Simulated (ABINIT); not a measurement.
## Run report: Si, single-point calculation (part 2 of 2)

Si (P6₃/mmc, 4 atoms in the cell); Kohn-Sham DFT of a periodic cell, LDA, PseudoDojo NC SR LDA v0.4 stringent, no spin polarisation (ABINIT 10.8.3); cutoff 435.38 eV, 6×6×3 k-mesh, fermi-dirac of 0.05 eV. The structure derives from a Materials Project entry.

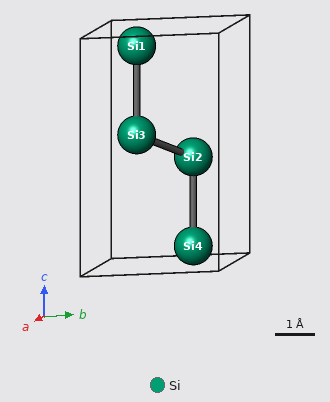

The structure (ball-and-stick view of the cell of the calculation, seen slightly off an axis; atoms are numbered from 1 in the order of the input).

### Log, continued
```
    2      -0.000000000000     -0.000000000000     -0.000055021193
    3       0.000000000000      0.000000000000      0.000055021193
    4      -0.000000000000     -0.000000000000      0.000055021193

 cartesian coordinates (angstrom) at end:
    1      1.89955779329672     1.09671020668905     5.88204513328282
    2     -0.00000000340655     2.19342041337809     2.74353136828282
    3      1.89955779329672     1.09671020668905     3.53349616171718
    4     -0.00000000340655     2.19342041337809     0.39498239671718

 cartesian forces (hartree/bohr) at end:
    1     -0.00000000000000    -0.00000000000000     0.00000463849510
    2      0.00000000000000     0.00000000000000     0.00000463849510
    3     -0.00000000000000    -0.00000000000000    -0.00000463849510
    4      0.00000000000000     0.00000000000000    -0.00000463849510
 frms,max,avg= 2.6780364E-06 4.6384951E-06   0.000E+00  0.000E+00  0.000E+00 h/b

 cartesian forces (eV/Angstrom) at end:
    1     -0.00000000000000    -0.00000000000000     0.00023852100834
    2      0.00000000000000     0.00000000000000     0.00023852100834
    3     -0.00000000000000    -0.00000000000000    -0.00023852100834
    4      0.00000000000000     0.00000000000000    -0.00023852100834
 frms,max,avg= 1.3771017E-04 2.3852101E-04   0.000E+00  0.000E+00  0.000E+00 e/A
 length scales=  7.179287985767  7.179288002207 11.861862916483 bohr
              =  3.799115590000  3.799115598700  6.277027530000 angstroms
 Fermi (or HOMO) energy (hartree) =   0.19365   Average Vxc (hartree)=  -0.34964
 Eigenvalues (hartree) for nkpt=  14  k points:
 kpt#   1, nband= 12, wtk=  0.00926, kpt=  0.0000  0.0000  0.0000 (reduced coord)
  -0.26583   -0.17943   -0.08158    0.13204    0.13204    0.17599    0.18909    0.18909
   0.22534    0.26106    0.26106    0.27470
      occupation numbers for kpt#   1
   2.00000    2.00000    2.00000    2.00000    2.00000    1.99987    1.84545    1.84545
   0.00000    0.00000    0.00000    0.00000
 kpt#   2, nband= 12, wtk=  0.05556, kpt=  0.1667  0.0000  0.0000 (reduced coord)
  -0.25376   -0.16715   -0.07557    0.06112    0.11131    0.12064    0.15773    0.17034
   0.23552    0.28617    0.29110    0.30915
      occupation numbers for kpt#   2
   2.00000    2.00000    2.00000    2.00000    2.00000    2.00000    2.00000    1.99999
   0.00000    0.00000    0.00000    0.00000
 kpt#   3, nband= 12, wtk=  0.05556, kpt=  0.3333  0.0000  0.0000 (reduced coord)
  -0.21928   -0.13174   -0.08447    0.00316    0.02583    0.08433    0.11061    0.14493
   0.21131    0.28551    0.30456    0.30621
      occupation numbers for kpt#   3
   2.00000    2.00000    2.00000    2.00000    2.00000    2.00000    2.00000    2.00000
   0.00013    0.00000    0.00000    0.00000
 kpt#   4, nband= 12, wtk=  0.02778, kpt=  0.5000  0.0000  0.0000 (reduced coord)
  -0.18341   -0.12559   -0.09377   -0.03342    0.01295    0.07411    0.07512    0.13517
   0.19902    0.27368    0.29535    0.30189
      occupation numbers for kpt#   4
   2.00000    2.00000    2.00000    2.00000    2.00000    2.00000    2.00000    2.00000
   0.10184    0.00000    0.00000    0.00000
 kpt#   5, nband= 12, wtk=  0.05556, kpt=  0.1667  0.1667  0.0000 (reduced coord)
  -0.23030   -0.14313   -0.07452    0.01811    0.05790    0.06124    0.12831    0.13159
   0.26682    0.28318    0.30842    0.31367
      occupation numbers for kpt#   5
   2.00000    2.00000    2.00000    2.00000    2.00000    2.00000    2.00000    2.00000
   0.00000    0.00000    0.00000    0.00000
 kpt#   6, nband= 12, wtk=  0.11111, kpt=  0.3333  0.1667  0.0000 (reduced coord)
  -0.18841   -0.11164   -0.09943   -0.01462    0.01151    0.03546    0.08599    0.09671
   0.24256    0.27341    0.34418    0.34941
      occupation numbers for kpt#   6
   2.00000    2.00000    2.00000    2.00000    2.00000    2.00000    2.00000    2.00000
   0.00000    0.00000    0.00000    0.00000
 kpt#   7, nband= 12, wtk=  0.01852, kpt=  0.3333  0.3333  0.0000 (reduced coord)
  -0.14720   -0.14720   -0.05489   -0.05489   -0.00777    0.05366    0.05366    0.06294
   0.21298    0.38416    0.38829    0.38930
      occupation numbers for kpt#   7
   2.00000    2.00000    2.00000    2.00000    2.00000    2.00000    2.00000    2.00000
   0.00005    0.00000    0.00000    0.00000
 kpt#   8, nband= 12, wtk=  0.01852, kpt=  0.0000  0.0000  0.3333 (reduced coord)
  -0.25245   -0.21484   -0.02110    0.08784    0.14227    0.14227    0.16888    0.16888
   0.23866    0.27331    0.28000    0.28000
      occupation numbers for kpt#   8
   2.00000    2.00000    2.00000    2.00000    2.00000    2.00000    2.00000    2.00000
   0.00000    0.00000    0.00000    0.00000
 kpt#   9, nband= 12, wtk=  0.11111, kpt=  0.1667  0.0000  0.3333 (reduced coord)
  -0.24044   -0.20291   -0.01782    0.07092    0.07648    0.12195    0.12314    0.14966
   0.24181    0.28072    0.30613    0.31574
      occupation numbers for kpt#   9
   2.00000    2.00000    2.00000    2.00000    2.00000    2.00000    2.00000    2.00000
   0.00000    0.00000    0.00000    0.00000
 kpt#  10, nband= 12, wtk=  0.11111, kpt=  0.3333  0.0000  0.3333 (reduced coord)
  -0.20624   -0.16939   -0.05172   -0.00812    0.04358    0.09525    0.11775    0.12375
   0.21061    0.24866    0.26130    0.33062
      occupation numbers for kpt#  10
   2.00000    2.00000    2.00000    2.00000    2.00000    2.00000    2.00000    2.00000
   0.00020    0.00000    0.00000    0.00000
 kpt#  11, nband= 12, wtk=  0.05556, kpt=  0.5000  0.0000  0.3333 (reduced coord)
  -0.17134   -0.14050   -0.09509   -0.06336    0.06114    0.08511    0.10837    0.11382
   0.21248    0.21568    0.26244    0.28432
      occupation numbers for kpt#  11
   2.00000    2.00000    2.00000    2.00000    2.00000    2.00000    2.00000    2.00000
   0.00007    0.00001    0.00000    0.00000
 kpt#  12, nband= 12, wtk=  0.11111, kpt=  0.1667  0.1667  0.3333 (reduced coord)
  -0.21714   -0.17994   -0.03172    0.02072    0.04816    0.07425    0.10490    0.12227
   0.25446    0.29287    0.31061    0.31532
      occupation numbers for kpt#  12
   2.00000    2.00000    2.00000    2.00000    2.00000    2.00000    2.00000    2.00000
   0.00000    0.00000    0.00000    0.00000
 kpt#  13, nband= 12, wtk=  0.22222, kpt=  0.3333  0.1667  0.3333 (reduced coord)
  -0.17605   -0.14243   -0.08222   -0.04621    0.03674    0.06838    0.07231    0.11650
   0.23885    0.28380    0.28662    0.31223
      occupation numbers for kpt#  13
   2.00000    2.00000    2.00000    2.00000    2.00000    2.00000    2.00000    2.00000
   0.00000    0.00000    0.00000    0.00000
 kpt#  14, nband= 12, wtk=  0.03704, kpt=  0.3333  0.3333  0.3333 (reduced coord)
  -0.13953   -0.13953   -0.07950   -0.07950    0.00438    0.03698    0.09690    0.09690
   0.26641    0.26998    0.26998    0.37040
      occupation numbers for kpt#  14
   2.00000    2.00000    2.00000    2.00000    2.00000    2.00000    2.00000    2.00000
   0.00000    0.00000    0.00000    0.00000
 Fermi (or HOMO) energy (eV) =   5.26936   Average Vxc (eV)=  -9.51413
 Eigenvalues (   eV  ) for nkpt=  14  k points:
 kpt#   1, nband= 12, wtk=  0.00926, kpt=  0.0000  0.0000  0.0000 (reduced coord)
  -7.23351   -4.88263   -2.21988    3.59289    3.59289    4.78906    5.14536    5.14536
   6.13181    7.10383    7.10383    7.47501
 kpt#   2, nband= 12, wtk=  0.05556, kpt=  0.1667  0.0000  0.0000 (reduced coord)
  -6.90524   -4.54841   -2.05625    1.66303    3.02900    3.28266    4.29196    4.63517
   6.40878    7.78706    7.92136    8.41247
 kpt#   3, nband= 12, wtk=  0.05556, kpt=  0.3333  0.0000  0.0000 (reduced coord)
  -5.96689   -3.58491   -2.29846    0.08594    0.70280    2.29462    3.00991    3.94371
   5.74995    7.76924    8.28747    8.33228
 kpt#   4, nband= 12, wtk=  0.02778, kpt=  0.5000  0.0000  0.0000 (reduced coord)
  -4.99073   -3.41739   -2.55153   -0.90946    0.35234    2.01675    2.04407    3.67808
   5.41562    7.44719    8.03685    8.21484
 kpt#   5, nband= 12, wtk=  0.05556, kpt=  0.1667  0.1667  0.0000 (reduced coord)
  -6.26680   -3.89475   -2.02768    0.49285    1.57565    1.66647    3.49143    3.58075
   7.26063    7.70570    8.39241    8.53533
 kpt#   6, nband= 12, wtk=  0.11111, kpt=  0.3333  0.1667  0.0000 (reduced coord)
  -5.12681   -3.03790   -2.70573   -0.39789    0.31332    0.96479    2.33988    2.63153
   6.60032    7.43973    9.36569    9.50785
 kpt#   7, nband= 12, wtk=  0.01852, kpt=  0.3333  0.3333  0.0000 (reduced coord)
  -4.00540   -4.00540   -1.49369   -1.49369   -0.21144    1.46017    1.46017    1.71280
   5.79549   10.45361   10.56594   10.59347
 kpt#   8, nband= 12, wtk=  0.01852, kpt=  0.0000  0.0000  0.3333 (reduced coord)
  -6.86959   -5.84614   -0.57414    2.39022    3.87133    3.87133    4.59556    4.59556
   6.49430    7.43716    7.61932    7.61932
 kpt#   9, nband= 12, wtk=  0.11111, kpt=  0.1667  0.0000  0.3333 (reduced coord)
  -6.54278   -5.52159   -0.48504    1.92973    2.08122    3.31844    3.35090    4.07242
   6.58012    7.63886    8.33022    8.59186
 kpt#  10, nband= 12, wtk=  0.11111, kpt=  0.3333  0.0000  0.3333 (reduced coord)
  -5.61212   -4.60943   -1.40733   -0.22093    1.18599    2.59189    3.20406    3.36739
   5.73108    6.76645    7.11032    8.99653
 kpt#  11, nband= 12, wtk=  0.05556, kpt=  0.5000  0.0000  0.3333 (reduced coord)
  -4.66238   -3.82322   -2.58752   -1.72424    1.66372    2.31607    2.94884    3.09733
   5.78189    5.86887    7.14146    7.73674
 kpt#  12, nband= 12, wtk=  0.11111, kpt=  0.1667  0.1667  0.3333 (reduced coord)
  -5.90868   -4.89641   -0.86328    0.56368    1.31054    2.02033    2.85437    3.32720
   6.92427    7.96943    8.45201    8.58023
 kpt#  13, nband= 12, wtk=  0.22222, kpt=  0.3333  0.1667  0.3333 (reduced coord)
  -4.79057   -3.87574   -2.23730   -1.25756    0.99983    1.86068    1.96759    3.17022
   6.49957    7.72266    7.79929    8.49632
 kpt#  14, nband= 12, wtk=  0.03704, kpt=  0.3333  0.3333  0.3333 (reduced coord)
  -3.79675   -3.79675   -2.16323   -2.16323    0.11921    1.00627    2.63665    2.63665
   7.24947    7.34657    7.34657   10.07913
 Total charge density [el/Bohr^3]
)     Maximum=    8.6726E-02  at reduced coord.    0.9630    0.4815    0.5111
)Next maximum=    8.6726E-02  at reduced coord.    0.5185    0.4815    0.5111
)     Minimum=    1.2956E-03  at reduced coord.    0.3333    0.6667    0.0667
)Next minimum=    1.2956E-03  at reduced coord.    0.6667    0.3333    0.9333
   Integrated=    1.6000E+01

--- !EnergyTerms
iteration_state     : {dtset: 1, }
comment             : Components of total free energy in Hartree
kinetic             :  6.21444412370557E+00
hartree             :  1.10191742337930E+00
xc                  : -6.22264372360603E+00
Ewald energy        : -1.68889775108151E+01
psp_core            :  8.06235843711402E-01
local_psp           : -4.69313906767324E+00
non_local_psp       :  2.63437669004946E+00
internal            : -1.70477862212487E+01
'-kT*entropy'       : -3.97627107803415E-05
total_energy        : -1.70478259839595E+01
total_energy_eV     : -4.63894977503792E+02
band_energy         : -1.44810839498611E-01
...

 Cartesian components of stress tensor (hartree/bohr^3)
  sigma(1 1)=  1.15125192E-06  sigma(3 2)=  0.00000000E+00
  sigma(2 2)=  1.15124523E-06  sigma(3 1)=  0.00000000E+00
  sigma(3 3)=  1.17037199E-06  sigma(2 1)=  2.36666484E-12

-Cartesian components of stress tensor (GPa)         [Pressure= -3.4058E-02 GPa]
- sigma(1 1)=  3.38710008E-02  sigma(3 2)=  0.00000000E+00
- sigma(2 2)=  3.38708042E-02  sigma(3 1)=  0.00000000E+00
- sigma(3 3)=  3.44335327E-02  sigma(2 1)=  6.96296836E-08

== END DATASET(S) ==============================================================
================================================================================

 -outvars: echo values of variables after computation  --------
            acell      7.1792879858E+00  7.1792880022E+00  1.1861862916E+01 Bohr
           etotal     -1.7047825984E+01
            fcart     -3.6005512237E-27 -1.0393896074E-26  4.6384951030E-06
                       1.0801653671E-26  1.4551454512E-26  4.6384951030E-06
                      -2.7604226048E-26 -4.0882657912E-26 -4.6384951030E-06
                       2.0403123601E-26  3.6725099473E-26 -4.6384951030E-06
            rprim      1.0000000000E+00  0.0000000000E+00  0.0000000000E+00
                      -5.0000000020E-01  8.6602540370E-01  0.0000000000E+00
                       0.0000000000E+00  0.0000000000E+00  1.0000000000E+00
           strten      1.1512519162E-06  1.1512452341E-06  1.1703719864E-06
                       0.0000000000E+00  0.0000000000E+00  2.3666648408E-12
           xangst      1.8995577933E+00  1.0967102067E+00  5.8820451333E+00
                      -3.4065477905E-09  2.1934204134E+00  2.7435313683E+00
                       1.8995577933E+00  1.0967102067E+00  3.5334961617E+00
                      -3.4065477905E-09  2.1934204134E+00  3.9498239672E-01
             xred      6.6666666667E-01  3.3333333333E-01  9.3707493000E-01
                       3.3333333333E-01  6.6666666667E-01  4.3707493000E-01
                       6.6666666667E-01  3.3333333333E-01  5.6292507000E-01
                       3.3333333333E-01  6.6666666667E-01  6.2925070000E-02
 Calculation completed.
```

This output came from the following input.

### Input
```
# Pseudopotentials
pp_dirpath "./"
pseudos "Si.upf"

# Structure
acell 3.79911559 3.7991155987 6.27702753 Angstrom
rprim
     1.0000000000     0.0000000000     0.0000000000
    -0.5000000002     0.8660254037     0.0000000000
     0.0000000000     0.0000000000     1.0000000000
ntypat 1
znucl 14
natom 4
typat 1 1 1 1
xred
     0.6666666700     0.3333333300     0.9370749300
     0.3333333300     0.6666666700     0.4370749300
     0.6666666700     0.3333333300     0.5629250700
     0.3333333300     0.6666666700     0.0629250700
chkprim 0
chksymtnons 0
tolsym 1.0e-6

# Plane-wave basis
ecut 16.0

# k points
kptopt 1
ngkpt 6 6 3
nshiftk 1
shiftk 0.0 0.0 0.0

# Exchange and correlation
ixc 7

# Bands and occupations
nband 12
occopt 3
tsmear 0.05 eV

# SCF cycle
nstep 100
tolvrs 1.0e-10

# Output
iomode 3
prtwf 0
prteig 0
prtebands 0
enunit 2
prtvol 2
prtden 1
prtvha 1
prtvclmb 1
prtpot 1
prtelf 1
```

Launched with:
```bash
mpirun --bind-to none -np 4 abinit run.abi > log 2>&1
```

### Key numbers

| quantity | value |
| --- | --- |
| outcome | converged |
| space group (tolerance 0.01 Å) | P6₃/mmc (194) |
| electrons treated | 16 |
| free energy | −463.8950 eV |
| Fermi energy | 5.269 eV |
| gap on the k-point mesh | 0.27 eV |
| pressure | −0.03 GPa |
| largest force (length of the vector) | under 0.001 eV/Å |
| hardware | 4 threads of Arm Neoverse V1, 24 GiB of memory available, shared host |
| wall time | 3.1 s (CPU time 12 s) |
| peak memory | 0.28 GiB |
